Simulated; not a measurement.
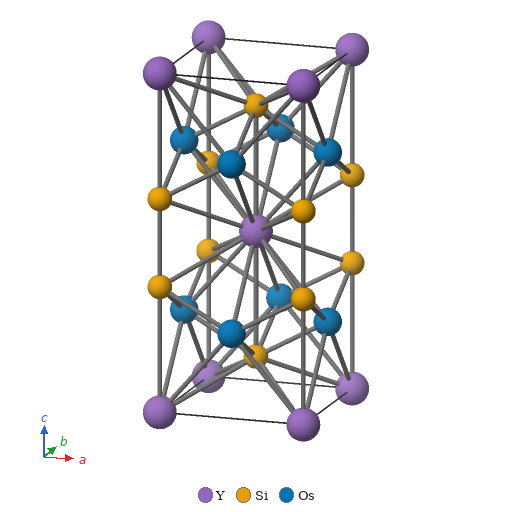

System: YSi₂Os₂, space group I4/mmm (No. 139). The picture shows the conventional cell.

Starting cell:
```
Y Si Os
1.0
    -2.08269    2.08269    4.80817
     2.08269   -2.08269    4.80817
     2.08269    2.08269   -4.80817
Y Si Os
1 2 2
Direct
  0.00000 0.00000 0.00000
  0.37016 0.37016 0.00000
  0.62984 0.62984 0.00000
  0.75000 0.25000 0.50000
  0.25000 0.75000 0.50000
```

One of the inputs:
```
crystal:
  lattice:
    - [-2.0856630326, 2.0856630326, 4.80061238]
    - [2.0856630326, -2.0856630326, 4.80061238]
    - [2.0856630326, 2.0856630326, -4.80061238]
  atoms:
    - { symbol: "Y", position: [0.0, 0.0, 0.0] }
    - { symbol: Si, position: [0.369664862, 0.369664862, 0.0] }
    - { symbol: Si, position: [0.630335138, 0.630335138, 0.0] }
    - { symbol: Os, position: [0.75, 0.25, 0.5] }
    - { symbol: Os, position: [0.25, 0.75, 0.5] }
basis:
  ecutwfc: 500
kpoints:
  mp_grid: { grid: [12, 12, 12] }
hamiltonian:
  xc: r2scan
scf:
  occupations: { method: gaussian, width: 0.1 }
output:
  forces: true
  stress: true
  eigenvalues: true
  write_density: true
  write_potential: true
  elf: true
  volumetric_format: npy
relax:
  adjacent_minimum: "off"
  f_tol: 0.005
  max_steps: 80
  cell: { stress_tol: 0.05 }
```

Launched with:
```bash
dft run input.yaml --threads 1 --pin off --max-ram 2560MiB --backend cpu --events-out ev --progress --plain --runs-dir out
```

Computed with an electronic-structure code: third-order Birch-Murnaghan fit to density functional energies at scaled volumes of the given relaxed cell, shape and atoms relaxed at each volume (as far as symmetry leaves them free); energies count from the fitted minimum; plane waves with PAW datasets, Γ-centred k mesh. Level: r2SCAN, no spin polarisation.

```csv
setting,value
wave cutoff,500 eV
k mesh,12×12×12
occupations,Gaussian
smearing width,0.1 eV
```

Describe the result: the energy above the minimum and pressure against volume. The volume takes the values 14.683, 15.183, 15.684, 16.184, 16.685, 17.185, 17.686, 18.353 Å³/atom.

A third-order Birch–Murnaghan fit gives V0 = 16.69 Å³/atom, B0 = 173 GPa and B′ = 5.3. The energy above the minimum is 170.6 meV/atom at volume 14.683 Å³/atom and 73.5 meV/atom at 18.353 Å³/atom; the lowest computed point is at volume 16.685 Å³/atom (−0.1 meV/atom). The pressure falls from 30.85 GPa at volume 14.683 Å³/atom to −12.65 GPa at 18.353 Å³/atom, and changes sign near 16.68 Å³/atom. The solid is metallic at every point.

```json
{"volume (Å³/atom)": "14.683", "energy above the minimum (meV/atom)": "170.6", "pressure (GPa)": "30.85"}
{"volume (Å³/atom)": "15.183", "energy above the minimum (meV/atom)": "89.8", "pressure (GPa)": "21.05"}
{"volume (Å³/atom)": "15.684", "energy above the minimum (meV/atom)": "37.3", "pressure (GPa)": "12.76"}
{"volume (Å³/atom)": "16.184", "energy above the minimum (meV/atom)": "8.6", "pressure (GPa)": "5.79"}
{"volume (Å³/atom)": "16.685", "energy above the minimum (meV/atom)": "-0.1", "pressure (GPa)": "0.00"}
{"volume (Å³/atom)": "17.185", "energy above the minimum (meV/atom)": "7.6", "pressure (GPa)": "-4.78"}
{"volume (Å³/atom)": "17.686", "energy above the minimum (meV/atom)": "28.8", "pressure (GPa)": "-8.66"}
{"volume (Å³/atom)": "18.353", "energy above the minimum (meV/atom)": "73.5", "pressure (GPa)": "-12.65"}
```

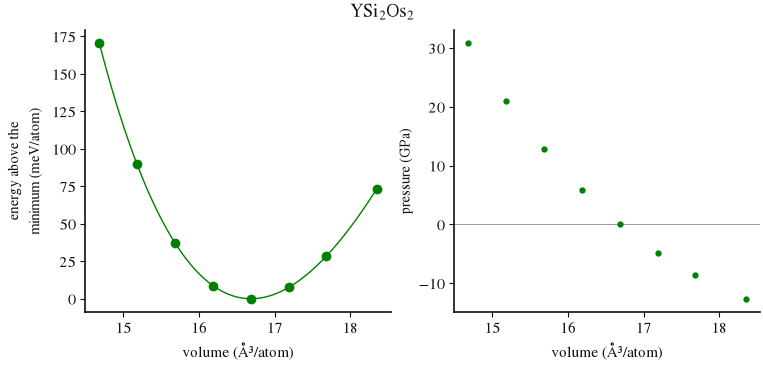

Wall times with 5 atoms in the input, where recorded: r2SCAN fixed-volume relaxation (7 runs), 3.2 to 3.8 min each; r2SCAN cell relaxation, 4 min. They ran on one thread of Arm Neoverse V1. This isn't a like-for-like benchmark. The hosts were shared, so the times are rough. The program was a development build.
